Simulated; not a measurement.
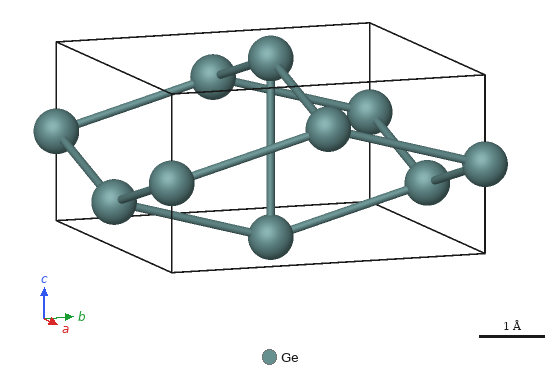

Reference structure: a symmetric starting cell of Ge. The picture is a ball-and-stick view of the conventional cell (2 times the calculation's cell), seen slightly off an axis. Lengths and directions refer to the drawn axes.

All numbers below come from DFT PBE, scalar-relativistic, plane waves, PAW. Set-up: plane-wave cutoff 420 eV; k-point mesh 16 × 16 × 16; occupations gaussian; smearing width 0.1 eV; no spin polarisation.

The variant: The cell is strained by −1.7 % along c and +4.3 % across it (volume +7.0 %), the atoms keeping their fractional coordinates. No relaxation follows. The starting cell wasn't computed here and needn't be at equilibrium, so the pressure needn't be due to the change alone.

### Predict the response.

Among the bonded contacts that change: Ge–Ge 2.668 → 2.772 Å, Ge–Ge 2.795 → 2.748 Å. The space group stays I4_1/amd (No. 141). The pressure is −1.5 GPa (not all of it need come from the change, since the unchanged cell can be under pressure at this level too). The principal stresses (compression positive) are 2.3 GPa along c and −3.4 GPa across it. All forces vanish by symmetry.

The changed structure in the same view:

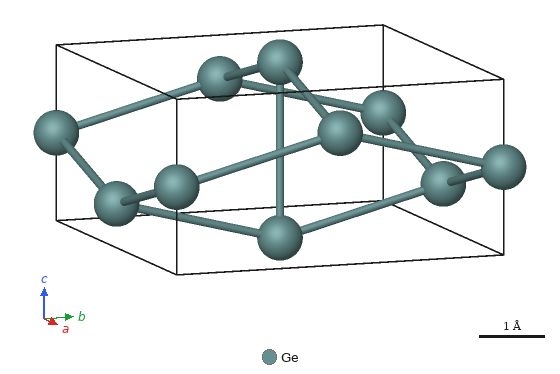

Cost: the PBE single point behind this (2 atoms in its input) needed 20 s (wall time) on one thread (processor not recorded). Command: `dft run input.yaml --threads 1 --pin off --max-ram 1331MiB --backend cpu --events-out ev --progress --plain --runs-dir out`. The program was a development build.
